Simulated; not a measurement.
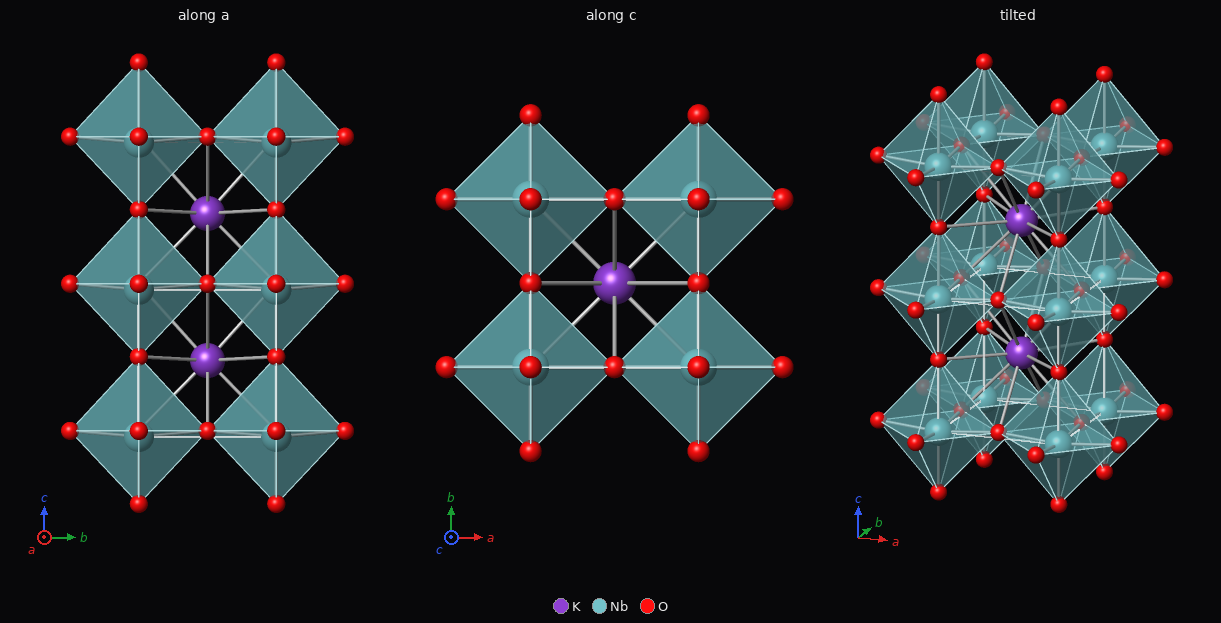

This polyhedral model is shown along the a axis, along the c axis and slightly off an axis. The solid box is one conventional unit cell, and 1×1×2 cells are shown. Some neighbours outside the box are added. Cell: a = 3.796 Å, b = 3.796 Å, c = 4.063 Å, α = 90.00°, β = 90.00°, γ = 90.00°.

- Its composition is KNbO₃.
- The atoms follow space group P4mm (No. 99); the Bravais lattice is primitive tetragonal.
- The cell comprises 1 formula unit: 1 K, 1 Nb, 3 O.
- The polyhedra are NbO6 octahedra; they share corners.
- Each K has twelve O in a cuboctahedral arrangement at about 2.7 to 2.8 Å. Nb is coordinated by six O in a distorted octahedral arrangement at about 1.9 to 2.2 Å. O is surrounded by four K and two Nb in a distorted octahedral arrangement (about 2.7 to 2.8 Å to K, 1.9 to 2.2 Å to Nb).
- The bonds build a three-dimensional framework.

Origin of the cell: a structure as deposited in the Crystallography Open Database. The cell was then strained or its atoms displaced on purpose. The program was used for an electronic-structure calculation on it.

At this level of theory the cell isn't at rest (compressed, at 16 GPa), so its distances can differ from those at equilibrium, the more so the softer the solid.

The LDA single point behind this (5 atoms in its input) took 7.4 s of wall time on one thread (processor not recorded). The program was a development build.
